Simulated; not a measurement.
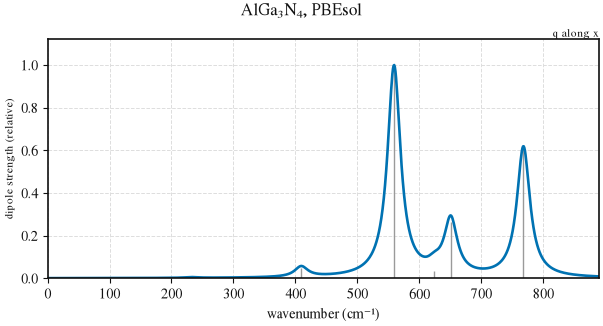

Plotted: polar optical modes, transverse and longitudinal, approaching the zone centre along x for AlGa₃N₄, space group P-43m (No. 215). Lines are broadened by Lorentzians of 25 cm⁻¹ full width; the spectrum is scaled to its strongest line.

Starting cell:
```xyz
8
Lattice="4.4675 0.0000 0.0000 0.0000 4.4675 0.0000 0.0000 0.0000 4.4675" Properties=species:S:1:pos:R:3 pbc="T T T"
Al    0.0000    0.0000    0.0000
Ga    2.2338    2.2338    0.0000
Ga    2.2338    0.0000    2.2338
Ga    0.0000    2.2338    2.2338
N     3.3731    3.3731    1.0944
N     3.3731    1.0944    3.3731
N     1.0944    3.3731    3.3731
N     1.0944    1.0944    1.0944
```

Calculation: optical phonons of an insulator on the approach to the zone centre along x, y and z with the field of polar modes, imaginary frequencies are negative; plane waves with PAW datasets. Level: PBEsol, no spin polarisation.

```json
{"setting": "wave cutoff", "value": "420 eV"}
{"setting": "k mesh", "value": "6×6×6"}
{"setting": "occupations", "value": "fixed"}
{"setting": "pressure", "value": "0 GPa"}
```

Which of the stronger lines are transverse and which longitudinal?

Answer. The transverse (TO, twofold) lines lie at 409.1, 559.1 and 650.6 and the longitudinal (LO) ones at 624.3 and 767.9 cm⁻¹, the same along x, y and z by the cubic symmetry.

Keep in mind: response not fully shown to be converged on the k mesh.

The computed values:

```tsv
at	frequency (cm⁻¹)	degeneracy	dipole strength ((D/Å)²/amu)
x	188.5	3	0
x	232.1	2	0.266
x	232.7	1	0.035
x	409.1	2	4.05
x	413.3	1	0.315
x	559.1	2	87.6
x	594.2	3	0
x	624.3	1	3.06
x	650.6	2	23.2
x	671.2	2	0
x	691.6	1	0
x	767.9	1	54.1
```

Run time: a run of the PBEsol phonon calculation behind this took 5.2 min of wall time on 2 threads of Intel Xeon at 2.5 GHz (Skylake/Cascade Lake), with a peak memory of 1.9 GiB. Launch command: `dft run input.yaml --threads 2 --pin off --max-ram 7168MiB --backend cpu --events-out ev --progress --plain --runs-dir out`. The host was shared, and the program was a development build.
